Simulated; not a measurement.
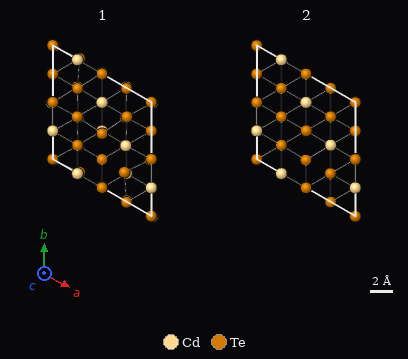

Two geometries of a defect cell of composition Cd$_{15}$Te$_{16}$, drawn at one scale. One is the start of a relaxation, the other its converged end. Style: ball-and-stick. Shown: the cell of the calculation (origin shifted), along the c axis.

Computed with DFT PBEsol, scalar-relativistic, plane waves, PAW. Set-up: plane-wave cutoff 420 eV; k-point mesh 2 × 2 × 2; occupations gaussian; smearing width 0.02 eV; mesh shifted by (0.5, 0.5, 0.5); collinear spin; atoms relaxed in a fixed cell; force threshold 0.03 eV/Å; at most 40 steps.

> Which of the two is the end point?

Structure 1 is the relaxed one. The energy falls by 0.190 eV per cell of the calculation in 3 geometry steps. Largest force component: 0.26 eV/Å at the start, 0.003 eV/Å at the end. The atom that moves furthest is a Te atom (0.28 Å along −b). Largest moves by element: Te 0.28 Å, Cd 0.10 Å. The lattice vectors keep their values. Near-neighbour distances that change, for instance: Cd–Te 2.853 → 2.805 Å, Cd–Te 2.759 → 2.806 Å, Cd–Te 2.811 → 2.839 Å, Cd–Te 2.827 → 2.805 Å. Among the angles between lasting bonds that change: Te–Cd–Te 108.9° → 115.8°, Cd–Te–Cd 110.6° → 104.3°, Te–Cd–Te 110.3° → 115.9°. The run took 7.3 min on 8 threads of Arm Neoverse V1 (shared host), peak memory 11 GiB.
